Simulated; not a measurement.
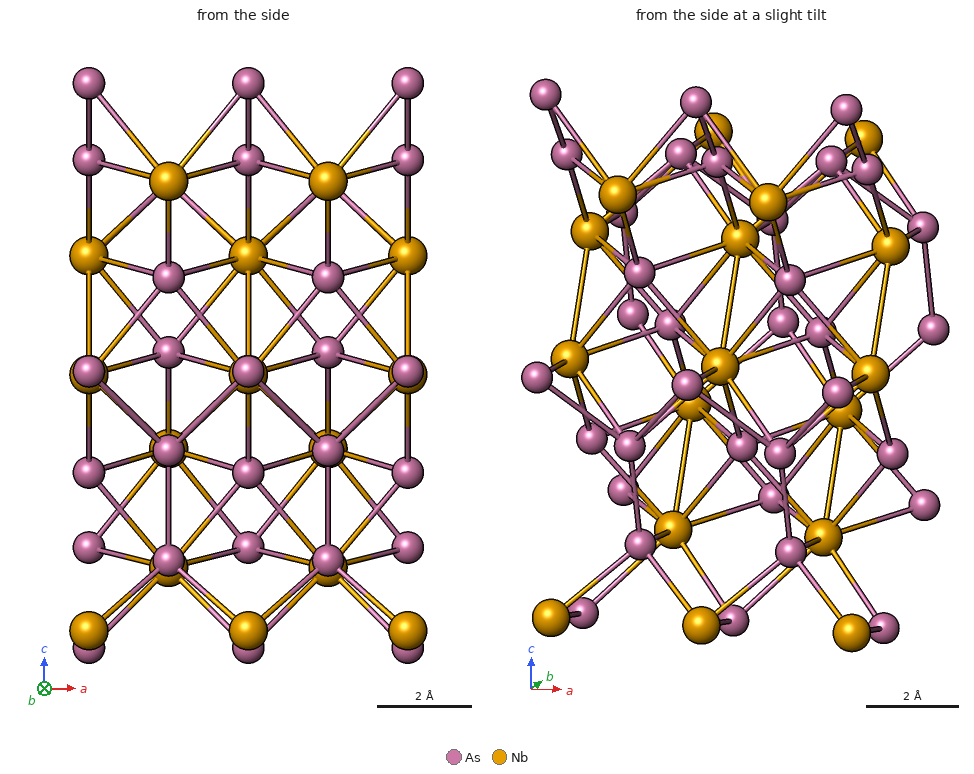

A ball-and-stick picture of a periodic slab, seen from the side and from the side at a slight tilt. The surface normal points up in side views; the vacuum is left out. 2×1 cells are drawn in the plane, with atoms at the edges repeated.

The cell holds 6 Nb, 12 As. The slab was cut from bulk NbAs2 (C2/m).

What height do the atoms span?

Answer. About 12 Å from the lowest to the highest atom.

Which crystal face is exposed?

Answer. (1 0 0).

All computed values are from DFT PBE, scalar-relativistic, plane waves, PAW. Settings: a basis cut at 420 eV, k-points on a 10×5×1 grid, Gaussian smearing of 0.1 eV, no spin polarisation.

What work functions does the calculation give?

Answer. 4.87 eV at the top and 3.93 eV at the bottom.

The structure comes from a structure based on an entry of the Crystallography Open Database, from which, or from its relaxed cell, a slab was cut. The atoms were relaxed in a fixed cell with DFT PBE, scalar-relativistic, plane waves, PAW.

Time and hardware: the PBE relaxation behind this (18 atoms in its input) took 21 min of wall time on 2 threads of Arm Neoverse V2, with a peak memory of 2.5 GiB. The host was shared with other jobs. The program was a development build.
